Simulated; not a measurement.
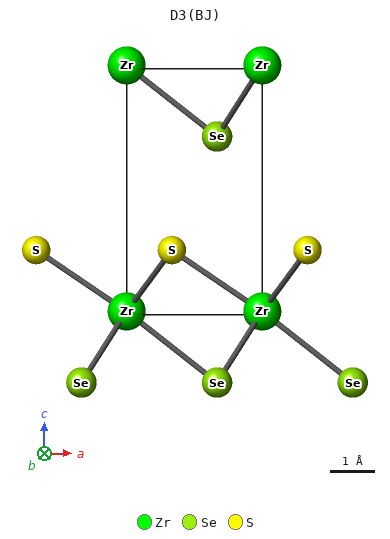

Crystalline ZrSeS (set up in P3m1), relaxed (cell and atoms) with several dispersion corrections. The picture shows the result with D3(BJ). Style: ball-and-stick. Shown: the cell of the calculation, along the b axis.

Computed with an electronic-structure code: PBEsol, built-in PAW. (plane-wave cutoff 420 eV; k-point mesh 8 × 8 × 5; occupations fermi-dirac; smearing width 0.05 eV; no spin polarisation; cell and atoms relaxed; force threshold 0.01 eV/Å)

| dispersion correction | volume (Å³/atom) | a (Å) | c (Å) |
| --- | --- | --- | --- |
| D3(BJ) | 21.590 | 3.625 | 5.693 |
| D3(BJ)-ATM | 21.762 | 3.632 | 5.716 |
| D4 | ? | ? | ? |
| none | 23.569 | 3.680 | 6.028 |

**One row is withheld. What does the calculation give there?**

With D4 the volume falls between D3(BJ)-ATM (21.762) and none (23.569). The calculation gives 22.499 Å³/atom (a = 3.656 Å, c = 5.832 Å). In order of volume: D3(BJ) < D3(BJ)-ATM < D4 < none; the spread is 9.2 %.

Whether another phase lies lower wasn't checked.

Limits of the set-up: without a dispersion correction the spacing of layers or molecules that only dispersion holds together is unreliable.

Time and hardware: 4 timed runs behind this (inputs of 3 atoms) needed 24 to 29 s of wall time each, on 2 threads of Arm Neoverse V2. Of these: PBEsol cell relaxation, 24 s; PBEsol+D4 cell relaxation, 25 s; PBEsol+D3(BJ) cell relaxation, 29 s. The times give a sense of scale, and aren't a controlled comparison. The hosts were shared with other jobs. The program was a development build.
